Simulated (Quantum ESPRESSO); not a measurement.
## Run report: Pt, single-point calculation (part 3 of 3)

The same run, continued: Pt (P6₃/mmc, 2 atoms in the cell); Kohn-Sham DFT of a periodic cell, r2SCAN, SG15 PBE 1.2, no spin polarisation (Quantum ESPRESSO 7.5); cutoff 952.4 eV, 7×7×4 k-mesh, fermi-dirac of 0.05 eV. The structure derives from a Materials Project entry. The volume is scaled by 1.06.

Geometry of the input (Å; fractional positions):
```
2.8148  0.0000  0.0000
-1.4074  2.4377  0.0000
0.0000  0.0000  4.8861
Pt 0.3333  0.6667  0.2500
Pt 0.6667  0.3333  0.7500
```

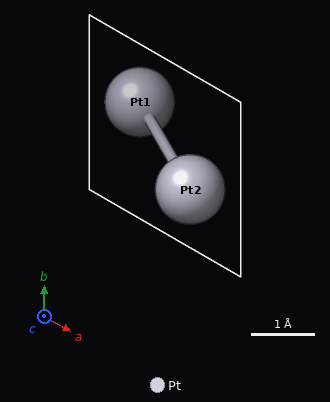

The input geometry (ball-and-stick view of the cell of the calculation, along the c axis; atoms are numbered from 1 in the order of the input). An atom can appear more than once, as a periodic image.

Output, continued
```
   -81.0265 -81.0245 -34.2162 -34.2026 -34.1345 -34.1081 -33.8705 -33.8354
    15.0249  15.1667  15.7059  15.8825  16.4839  16.8510  17.4962  18.7426
    19.2975  20.1263  23.5201  25.9074  26.8480  27.7211  30.7978  31.5823
    34.4384  36.6092

          k = 0.2857-0.3299 0.0000 (  2246 PWs)   bands (ev):

   -81.0331 -81.0260 -34.2125 -34.1878 -34.0589 -34.0157 -33.9343 -33.8049
    14.1557  14.7596  15.1997  16.1668  16.7434  16.9189  17.4164  18.5004
    19.7578  19.8402  20.8379  25.4278  27.9742  28.1289  30.9845  34.9788
    35.6146  37.1501

          k = 0.2857-0.3299 0.1440 (  2246 PWs)   bands (ev):

   -81.0321 -81.0271 -34.2140 -34.1961 -34.0549 -34.0238 -33.9075 -33.8177
    14.1311  14.8663  15.2171  15.8729  16.7617  17.2727  17.4990  18.7503
    19.1838  20.1220  20.9158  23.4883  28.0544  30.7777  31.2889  33.8039
    35.7719  37.0567

          k = 0.2857-0.3299-0.2880 (  2236 PWs)   bands (ev):

   -81.0296 -81.0295 -34.2097 -34.2096 -34.0411 -34.0410 -33.8562 -33.8561
    14.4209  14.4209  15.5526  15.5527  17.1049  17.1049  18.0587  18.0588
    20.0565  20.0565  21.2970  21.2970  29.7733  29.7734  33.7264  33.7264
    35.2139  35.2139

          k = 0.2857-0.3299-0.1440 (  2246 PWs)   bands (ev):

   -81.0321 -81.0271 -34.2140 -34.1961 -34.0549 -34.0238 -33.9075 -33.8177
    14.1312  14.8663  15.2171  15.8729  16.7617  17.2727  17.4990  18.7503
    19.1838  20.1220  20.9158  23.4883  28.0544  30.7777  31.2889  33.8039
    35.7719  37.0567

          k = 0.2857-0.1650 0.0000 (  2242 PWs)   bands (ev):

   -81.0398 -81.0295 -34.1568 -34.1237 -34.0151 -33.9732 -33.9671 -33.7871
    12.9573  14.4670  15.6945  16.2916  16.5383  17.4335  17.5042  18.3106
    18.7018  18.9202  19.9984  24.5106  25.7459  30.9089  35.3025  36.3157
    37.4161  38.6145

          k = 0.2857-0.1650 0.1440 (  2234 PWs)   bands (ev):

   -81.0383 -81.0310 -34.1586 -34.1335 -34.0081 -33.9741 -33.9391 -33.8098
    13.2366  14.5047  15.4860  15.9799  16.6603  17.4405  17.7038  18.6763
    18.6824  18.8921  19.7583  22.0812  28.5962  31.8106  34.7126  36.1763
    37.1773  38.5588

          k = 0.2857-0.1650-0.2880 (  2246 PWs)   bands (ev):

   -81.0347 -81.0346 -34.1512 -34.1511 -33.9912 -33.9911 -33.8695 -33.8694
    13.9616  13.9616  15.5588  15.5588  17.0876  17.0877  18.1962  18.1962
    19.2730  19.2731  19.9251  19.9251  31.7922  31.7922  34.4691  34.4691
    38.4603  38.4604

          k = 0.2857-0.1650-0.1440 (  2234 PWs)   bands (ev):

   -81.0383 -81.0310 -34.1586 -34.1335 -34.0081 -33.9741 -33.9391 -33.8098
    13.2366  14.5047  15.4860  15.9799  16.6603  17.4405  17.7038  18.6763
    18.6824  18.8921  19.7583  22.0812  28.5962  31.8106  34.7126  36.1763
    37.1773  38.5588

          k = 0.2857-0.0000 0.0000 (  2233 PWs)   bands (ev):

   -81.0426 -81.0312 -34.1031 -34.0890 -34.0046 -33.9882 -33.9717 -33.7815
    12.5504  14.7941  15.6970  16.1618  16.4906  17.1822  17.3994  18.0286
    18.4527  18.8190  19.8541  24.4597  24.9760  33.4968  34.0132  37.5644
    38.7070  39.8932

          k = 0.2857-0.0000 0.1440 (  2231 PWs)   bands (ev):

   -81.0409 -81.0329 -34.1078 -34.0935 -34.0020 -33.9786 -33.9492 -33.8074
    12.9496  14.8230  15.5894  15.8210  16.5053  16.7114  17.7367  18.1706
    18.7462  18.8109  19.6721  21.8328  28.4852  34.1246  34.4278  36.9747
    37.5170  37.6598

          k = 0.2857-0.0000-0.2880 (  2238 PWs)   bands (ev):

   -81.0370 -81.0369 -34.1042 -34.1041 -33.9917 -33.9916 -33.8737 -33.8736
    13.9739  13.9739  15.7325  15.7325  16.3160  16.3161  18.0332  18.0332
    19.2513  19.2514  19.8397  19.8398  32.7675  32.7675  35.3814  35.3814
    36.2977  36.2977

          k = 0.2857-0.0000-0.1440 (  2231 PWs)   bands (ev):

   -81.0409 -81.0329 -34.1078 -34.0935 -34.0020 -33.9786 -33.9492 -33.8074
    12.9496  14.8230  15.5894  15.8210  16.5053  16.7114  17.7367  18.1706
    18.7462  18.8109  19.6721  21.8328  28.4852  34.1246  34.4278  36.9747
    37.5170  37.6598

          k = 0.4286 0.2474 0.0000 (  2236 PWs)   bands (ev):

   -81.0311 -81.0252 -34.2662 -34.2310 -34.0454 -33.9913 -33.9202 -33.8129
    13.8741  14.0685  14.8464  16.9490  17.0419  17.1509  17.6173  20.0110
    20.0766  20.2447  20.9372  25.3960  26.1648  28.4768  31.0958  32.7643
    34.2474  36.8818

          k = 0.4286 0.2474 0.1440 (  2230 PWs)   bands (ev):

   -81.0302 -81.0260 -34.2670 -34.2416 -34.0375 -33.9992 -33.8983 -33.8231
    13.7063  14.1081  15.2125  15.6144  17.4747  17.6381  19.1478  19.4179
    20.1216  20.2762  20.4859  23.5063  26.3625  28.7552  32.1118  33.7860
    34.8890  37.7178

          k = 0.4286 0.2474-0.2880 (  2236 PWs)   bands (ev):

   -81.0282 -81.0281 -34.2599 -34.2598 -34.0184 -34.0183 -33.8551 -33.8550
    13.8798  13.8799  15.2044  15.2044  18.3475  18.3475  19.0912  19.0913
    20.2075  20.2076  21.1264  21.1264  27.4224  27.4224  34.5021  34.5021
    36.1855  36.1856

          k = 0.4286 0.2474-0.1440 (  2230 PWs)   bands (ev):

   -81.0302 -81.0260 -34.2670 -34.2416 -34.0375 -33.9992 -33.8983 -33.8231
    13.7063  14.1081  15.2125  15.6144  17.4747  17.6381  19.1478  19.4179
    20.1216  20.2762  20.4859  23.5063  26.3625  28.7552  32.1118  33.7860
    34.8890  37.7179

          k = 0.4286 0.4124 0.0000 (  2247 PWs)   bands (ev):

   -81.0283 -81.0243 -34.2628 -34.2274 -34.0855 -34.0345 -33.8990 -33.8266
    14.4673  14.4849  14.8505  16.8523  16.8647  17.1259  17.4052  19.7154
    19.7656  20.0459  23.1682  24.0271  28.1506  28.3885  29.8977  31.6663
    34.1732  36.1697

          k = 0.4286 0.4124 0.1440 (  2246 PWs)   bands (ev):

   -81.0277 -81.0249 -34.2629 -34.2378 -34.0802 -34.0435 -33.8809 -33.8304
    14.1422  14.5772  15.4980  15.6154  16.6664  18.0315  18.2208  19.0964
    19.7665  20.1957  23.1913  23.9844  27.0393  27.2957  30.7687  33.7071
    34.8573  35.0514

          k = 0.4286 0.4124-0.2880 (  2252 PWs)   bands (ev):

   -81.0264 -81.0262 -34.2555 -34.2554 -34.0634 -34.0633 -33.8488 -33.8487
    14.3089  14.3089  15.4053  15.4053  17.5208  17.5208  18.7891  18.7891
    19.9923  19.9923  23.6376  23.6376  26.3017  26.3018  32.9397  32.9398
    35.4358  35.4358

          k = 0.4286 0.4124-0.1440 (  2246 PWs)   bands (ev):

   -81.0277 -81.0249 -34.2629 -34.2378 -34.0802 -34.0435 -33.8809 -33.8304
    14.1422  14.5772  15.4980  15.6154  16.6664  18.0315  18.2208  19.0964
    19.7665  20.1957  23.1913  23.9844  27.0393  27.2957  30.7687  33.7071
    34.8573  35.0514

          k = 0.4286 0.5774 0.0000 (  2249 PWs)   bands (ev):

   -81.0269 -81.0241 -34.2183 -34.1950 -34.1332 -34.0991 -33.8864 -33.8358
    15.0310  15.2267  15.5749  15.9585  16.5130  16.8910  17.4361  18.9207
    19.4189  19.8748  23.2122  25.2930  26.9584  29.0169  30.9631  33.0168
    34.1101  34.5052

          k = 0.4286 0.5774 0.1440 (  2238 PWs)   bands (ev):

   -81.0265 -81.0245 -34.2162 -34.2026 -34.1345 -34.1081 -33.8705 -33.8354
    15.0249  15.1667  15.7059  15.8825  16.4839  16.8510  17.4962  18.7426
    19.2975  20.1263  23.5201  25.9074  26.8480  27.7211  30.7978  31.5823
    34.4384  36.6091

          k = 0.4286 0.5774-0.2880 (  2248 PWs)   bands (ev):

   -81.0255 -81.0254 -34.2123 -34.2122 -34.1260 -34.1259 -33.8453 -33.8452
    15.0245  15.0245  15.9093  15.9093  16.6434  16.6435  17.7852  17.7852
    20.0267  20.0267  24.6267  24.6268  27.5994  27.5994  30.0995  30.0996
    36.7254  36.7255

          k = 0.4286 0.5774-0.1440 (  2238 PWs)   bands (ev):

   -81.0265 -81.0245 -34.2162 -34.2026 -34.1345 -34.1081 -33.8705 -33.8354
    15.0249  15.1667  15.7059  15.8825  16.4839  16.8510  17.4962  18.7426
    19.2975  20.1263  23.5201  25.9074  26.8480  27.7211  30.7978  31.5823
    34.4384  36.6092

          k = 0.4286 0.7423 0.0000 (  2247 PWs)   bands (ev):

   -81.0283 -81.0243 -34.2628 -34.2274 -34.0855 -34.0345 -33.8990 -33.8266
    14.4673  14.4849  14.8505  16.8523  16.8647  17.1259  17.4052  19.7154
    19.7656  20.0459  23.1682  24.0271  28.1506  28.3885  29.8977  31.6663
    34.1732  36.1699

          k = 0.4286 0.7423 0.1440 (  2246 PWs)   bands (ev):

   -81.0277 -81.0249 -34.2629 -34.2378 -34.0802 -34.0435 -33.8809 -33.8304
    14.1422  14.5772  15.4980  15.6154  16.6664  18.0315  18.2208  19.0964
    19.7665  20.1957  23.1913  23.9844  27.0393  27.2957  30.7687  33.7071
    34.8573  35.0514

          k = 0.4286 0.7423-0.2880 (  2252 PWs)   bands (ev):

   -81.0264 -81.0262 -34.2555 -34.2554 -34.0634 -34.0633 -33.8488 -33.8487
    14.3089  14.3089  15.4053  15.4053  17.5208  17.5208  18.7891  18.7891
    19.9923  19.9923  23.6376  23.6376  26.3017  26.3018  32.9397  32.9398
    35.4358  35.4358

          k = 0.4286 0.7423-0.1440 (  2246 PWs)   bands (ev):

   -81.0277 -81.0249 -34.2629 -34.2378 -34.0802 -34.0435 -33.8809 -33.8304
    14.1422  14.5772  15.4980  15.6154  16.6664  18.0315  18.2208  19.0964
    19.7665  20.1957  23.1913  23.9844  27.0393  27.2957  30.7687  33.7071
    34.8573  35.0514

          k = 0.4286-0.2474 0.0000 (  2236 PWs)   bands (ev):

   -81.0311 -81.0252 -34.2662 -34.2310 -34.0454 -33.9913 -33.9202 -33.8129
    13.8741  14.0685  14.8464  16.9490  17.0419  17.1509  17.6173  20.0110
    20.0766  20.2447  20.9372  25.3960  26.1648  28.4768  31.0958  32.7643
    34.2474  36.8818

          k = 0.4286-0.2474 0.1440 (  2230 PWs)   bands (ev):

   -81.0302 -81.0260 -34.2670 -34.2416 -34.0375 -33.9992 -33.8983 -33.8231
    13.7063  14.1081  15.2125  15.6144  17.4747  17.6381  19.1478  19.4179
    20.1216  20.2762  20.4859  23.5063  26.3625  28.7552  32.1118  33.7860
    34.8890  37.7181

          k = 0.4286-0.2474-0.2880 (  2236 PWs)   bands (ev):

   -81.0282 -81.0281 -34.2599 -34.2598 -34.0184 -34.0183 -33.8551 -33.8550
    13.8798  13.8799  15.2044  15.2044  18.3475  18.3475  19.0912  19.0913
    20.2075  20.2076  21.1264  21.1264  27.4224  27.4224  34.5021  34.5021
    36.1855  36.1856

          k = 0.4286-0.2474-0.1440 (  2230 PWs)   bands (ev):

   -81.0302 -81.0260 -34.2670 -34.2416 -34.0375 -33.9992 -33.8983 -33.8231
    13.7063  14.1081  15.2125  15.6144  17.4747  17.6381  19.1478  19.4179
    20.1216  20.2762  20.4859  23.5063  26.3625  28.7552  32.1118  33.7860
    34.8890  37.7178

          k = 0.4286-0.0825 0.0000 (  2246 PWs)   bands (ev):

   -81.0331 -81.0260 -34.2125 -34.1878 -34.0589 -34.0157 -33.9343 -33.8049
    14.1557  14.7596  15.1997  16.1668  16.7434  16.9189  17.4164  18.5004
    19.7578  19.8402  20.8379  25.4278  27.9742  28.1289  30.9845  34.9788
    35.6146  37.1501

          k = 0.4286-0.0825 0.1440 (  2246 PWs)   bands (ev):

   -81.0321 -81.0271 -34.2140 -34.1961 -34.0549 -34.0238 -33.9075 -33.8177
    14.1311  14.8663  15.2171  15.8729  16.7617  17.2727  17.4990  18.7503
    19.1838  20.1220  20.9158  23.4883  28.0544  30.7777  31.2889  33.8039
    35.7719  37.0567

          k = 0.4286-0.0825-0.2880 (  2236 PWs)   bands (ev):

   -81.0296 -81.0295 -34.2097 -34.2096 -34.0411 -34.0410 -33.8562 -33.8561
    14.4209  14.4209  15.5526  15.5527  17.1049  17.1049  18.0587  18.0588
    20.0565  20.0565  21.2970  21.2970  29.7733  29.7734  33.7264  33.7264
    35.2139  35.2139

          k = 0.4286-0.0825-0.1440 (  2246 PWs)   bands (ev):

   -81.0321 -81.0271 -34.2140 -34.1961 -34.0549 -34.0238 -33.9075 -33.8177
    14.1312  14.8663  15.2171  15.8729  16.7617  17.2727  17.4990  18.7503
    19.1838  20.1220  20.9158  23.4883  28.0544  30.7777  31.2889  33.8039
    35.7719  37.0567

          k = 0.4286 0.0825 0.0000 (  2246 PWs)   bands (ev):

   -81.0331 -81.0260 -34.2125 -34.1878 -34.0589 -34.0157 -33.9343 -33.8049
    14.1557  14.7596  15.1997  16.1668  16.7434  16.9189  17.4164  18.5004
    19.7578  19.8402  20.8379  25.4278  27.9742  28.1289  30.9845  34.9788
    35.6146  37.1501

          k = 0.4286 0.0825 0.1440 (  2246 PWs)   bands (ev):

   -81.0321 -81.0271 -34.2140 -34.1961 -34.0549 -34.0238 -33.9075 -33.8177
    14.1312  14.8663  15.2171  15.8729  16.7617  17.2727  17.4990  18.7503
    19.1838  20.1220  20.9158  23.4883  28.0544  30.7777  31.2889  33.8039
    35.7719  37.0567

          k = 0.4286 0.0825-0.2880 (  2236 PWs)   bands (ev):

   -81.0296 -81.0295 -34.2097 -34.2096 -34.0411 -34.0410 -33.8562 -33.8561
    14.4209  14.4209  15.5526  15.5527  17.1049  17.1049  18.0587  18.0588
    20.0565  20.0565  21.2970  21.2970  29.7733  29.7734  33.7264  33.7264
    35.2139  35.2139

          k = 0.4286 0.0825-0.1440 (  2246 PWs)   bands (ev):

   -81.0321 -81.0271 -34.2140 -34.1961 -34.0549 -34.0238 -33.9075 -33.8177
    14.1311  14.8663  15.2171  15.8729  16.7617  17.2727  17.4990  18.7503
    19.1838  20.1220  20.9158  23.4883  28.0544  30.7777  31.2889  33.8039
    35.7719  37.0567

     the Fermi energy is    20.0757 ev

!    total energy              =    -485.18970892 Ry
     estimated scf accuracy    <          7.3E-09 Ry
     smearing contrib. (-TS)   =      -0.00320225 Ry
     internal energy E=F+TS    =    -485.18650667 Ry

     The total energy is F=E-TS. E is the sum of the following terms:
     one-electron contribution =    -138.83198445 Ry
     hartree contribution      =      86.72042524 Ry
     xc contribution           =     -46.31152116 Ry
     ewald contribution        =    -386.76342630 Ry

     convergence has been achieved in  11 iterations

     Forces acting on atoms (cartesian axes, Ry/au):

     atom    1 type  1   force =    -0.00000046    0.00000039   -0.00000028
     atom    2 type  1   force =     0.00000046   -0.00000039    0.00000028

     Total force =     0.000001     Total SCF correction =     0.000016
     SCF correction compared to forces is large: reduce conv_thr to get better values

     Computing stress (Cartesian axis) and pressure

          total   stress  (Ry/bohr**3)                   (kbar)     P=     -178.07
  -0.00140315  -0.00000000   0.00000000         -206.41       -0.00        0.00
  -0.00000000  -0.00140315   0.00000000           -0.00     -206.41        0.00
   0.00000000   0.00000000  -0.00082526            0.00        0.00     -121.40

=------------------------------------------------------------------------------=
   JOB DONE.
=------------------------------------------------------------------------------=
```

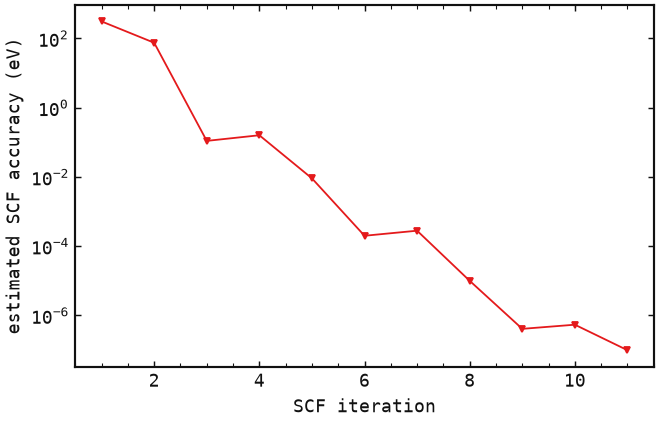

Convergence of the self-consistent field: estimated SCF accuracy against the iteration. The field takes 11 iterations in all.

Results in brief

```tsv
quantity	value
outcome	converged
space group (tolerance 0.01 Å)	P6₃/mmc (194)
electrons treated	36
free energy	−6601.3423 eV
Fermi energy	20.076 eV
gap on the k-point mesh	none (metallic)
pressure	−17.81 GPa
largest force (length of the vector)	under 0.001 eV/Å
wall time	3.6 min (CPU time 7.2 min)
peak memory	0.24 GiB
```

Notes

Further notes kept with the run: potentials made for another functional. Notes on the run: SCF correction compared to forces is large. Points of doubt noted for this run: coarse mesh; potentials made for another functional. Spin–orbit coupling is left out, which matters for Pt. The cell is under a tension of 17.8 GPa at this level, so it is not at its equilibrium volume.

Hardware used: 2 MPI ranks of Arm Neoverse V2. The host was shared with other jobs.
